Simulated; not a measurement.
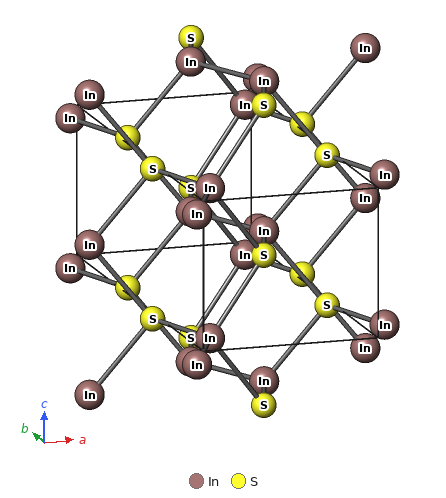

An orthographic ball-and-stick view of the structure, slightly off an axis. Lines trace the edges of the conventional unit cell. Atoms of adjacent cells appear where they bond to atoms in the box.

InS, space group Pnnm (No. 58), a = 4.698 Å, b = 10.671 Å, c = 3.964 Å, α = 90.00°, β = 90.00°, γ = 90.00°. Its origin is a structure as deposited in the Crystallography Open Database. Earlier steps of the study may have refined or changed the cell and positions. A calculation with the program used it as input.

This one geometry was computed with an electronic-structure code (DFT, plane waves, PAW) at six levels of theory: PBE, LDA, dielectric-dependent PBE0 (fraction 1/eps_inf of PBE), r2SCAN0, HSE06 and PBE with spin-orbit coupling. It was relaxed beforehand with r2SCAN.

**Which level gives the highest pressure at this volume, and what does that say about its equilibrium volume?**

Highest: PBE (1.7 GPa) and PBE with spin-orbit coupling (1.6 GPa), which points to the largest equilibrium volume. Lowest, with the smallest volume: LDA (-3.1 GPa). Levels within 0.5 GPa of each other can't be told apart.

**How does the band gap change with the level of theory?**

LDA: a gap of 1.25 eV, indirect; PBE with spin-orbit coupling: a gap of 1.41 eV, indirect; PBE: a gap of 1.42 eV, indirect; dielectric-dependent PBE0 (fraction 1/eps_inf of PBE): a gap of 2.01 eV, indirect; HSE06: a gap of 2.19 eV, indirect; r2SCAN0: a gap of 3.05 eV, indirect.

**Collect the results in a table.**

| level | cutoff (eV) | k-mesh of the run's cell | gap (eV) | pressure (GPa) |
| --- | --- | --- | --- | --- |
| PBE | 420 | 6×4×6 | 1.42 | 1.7 |
| LDA | 420 | 6×4×6 | 1.25 | -3.1 |
| dielectric-dependent PBE0 (fraction 1/eps_inf of PBE) | 420 | 4×2×4 | 2.01 | 0.7 |
| r2SCAN0 | 500 | 4×2×4 | 3.05 | -1.3 |
| HSE06 | 420 | 4×2×4 | 2.19 | -0.3 |
| PBE with spin-orbit coupling | 420 | 6×4×6 | 1.41 | 1.6 |

Gaps are taken on the k-mesh, the band path or extra points of each run.

Run times: 6 timed runs behind this (inputs of 8 atoms) took 8.8 s to 3.3 min of wall time each (median 88 s), on 4 threads of Intel Xeon Platinum 8488C (Sapphire Rapids). For example: LDA single point, 8.8 s; PBE band structure, 12 s; HSE06 single point, 2.2 min; r2SCAN0 single point, 3.3 min. Launch command: `dft run input.yaml --threads 4 --pin off --max-ram 7372MiB --backend cpu --events-out ev --progress --plain --runs-dir out`. Each time covers all that its run computed. The hosts were shared, so the times are rough. The program was a development build.
